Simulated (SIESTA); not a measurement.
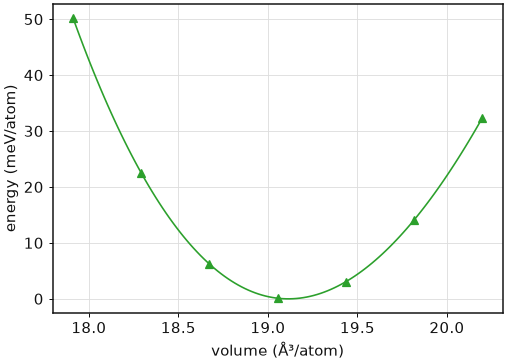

The plot gives the computed energy against volume.

Computed with SIESTA 5.4.2: DFT in numerical atomic orbitals with pseudopotentials, no spin polarisation; energies at scaled volumes of the given cell, shape and fractions fixed, counted from the fit's minimum, third-order Birch-Murnaghan fit. Level: LDA.

Q: For which of these solids was it computed?
A. SnIr, P6_3/mmc (No. 194)
B. AlGaP₂, P-4m2 (No. 115)
C. ReSe₂, P-1 (No. 2)

A: A, SnIr: energy from 0.11 meV/atom to 50.28 meV/atom, V0 19.11 Å³/atom, B0 188 GPa. The others give: AlGaP₂, energy from 0.00 meV/atom to 32.33 meV/atom, V0 19.97 Å³/atom, B0 88.7 GPa; ReSe₂, energy from 0.27 meV/atom to 97.97 meV/atom, V0 21.4 Å³/atom, B0 148 GPa.

For AlGaP₂, limits of the calculation: mulliken charges of long orbitals; the atomic fractions, and in a volume scan the shape, are frozen while scaling, which makes layered, chain and framework solids too stiff.

For ReSe₂, limits of the calculation: mulliken charges of long orbitals; short basis over semicore shells; the atomic fractions, and in a volume scan the shape, are frozen while scaling, which makes layered, chain and framework solids too stiff.

For SnIr, limits of the calculation: mulliken charges of long orbitals; short basis over semicore shells; valence orbitals made in semicore potential; the atomic fractions, and in a volume scan the shape, are frozen while scaling, which makes layered, chain and framework solids too stiff.

Cost: 3 timed runs behind this (LDA equation of state; inputs of 4 to 12 atoms) took 14 to 21 min of wall time each, on one thread of various Arm Neoverse and Intel Xeon processors. The hosts were shared, so the times are rough.
